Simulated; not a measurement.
Consider ZrRu.

Input file:

```
crystal:
  lattice:
    - [3.2318632207, 0.0, 0.0]
    - [0.0, 3.2318632207, 0.0]
    - [0.0, 0.0, 3.2318632207]
  atoms:
    - { symbol: Zr, position: [0.5, 0.5, 0.5] }
    - { symbol: Ru, position: [0.0, 0.0, 0.0] }
basis:
  ecutwfc: 420
kpoints:
  mp_grid: { grid: [14, 14, 14] }
hamiltonian:
  xc: pbesol
scf:
  occupations: { method: fermi_dirac, width: 0.15 }
output:
  forces: true
  stress: true
  eigenvalues: true
  write_density: true
  write_potential: true
  elf: true
  volumetric_format: npy
relax:
  adjacent_minimum: "off"
  f_tol: 0.001
  max_steps: 60
  cell: { stress_tol: 0.01 }
```

Command:

```sh
dft run input.yaml --threads 1 --pin off --max-ram 2560MiB --backend cpu --events-out ev --progress --plain --runs-dir out
```

Below, planes, directions and counts refer to the conventional cell (a = 3.23 Å, b = 3.23 Å, c = 3.23 Å, α = 90.00°, β = 90.00°, γ = 90.00°).

The fields are those of the relaxed geometry.

Space group Pm-3m; computed without spin polarisation.

All numbers below come from an electronic-structure code, DFT PBEsol, scalar-relativistic, plane waves, PAW.

> What can the converged valence pseudo-density and electron localisation function tell about the bonding?

Zr–Ru (2.80 Å): ρ at the midpoint is about 0.31 e/Å³; the ELF is about 0.25 at the midpoint; no localised pair shows between them.

> Metal or insulator at this level of theory?

It has no gap at the Fermi level at this level of theory.

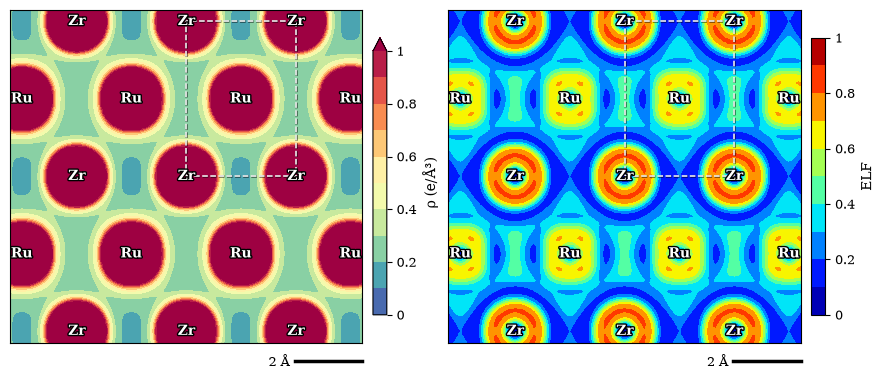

Computed valence pseudo-density and electron localisation function on the (11̄0) plane of the conventional cell, in this order. 

Core electrons are frozen (PAW), and the valence fields are smoothed inside the atomic spheres.

Timing: a run of the PBEsol cell relaxation behind this (2 atoms in its input) took 7.2 s of wall time on one thread of AMD EPYC 9R45 (Zen 5). The host was shared, so the time is rough. The program was a development build.
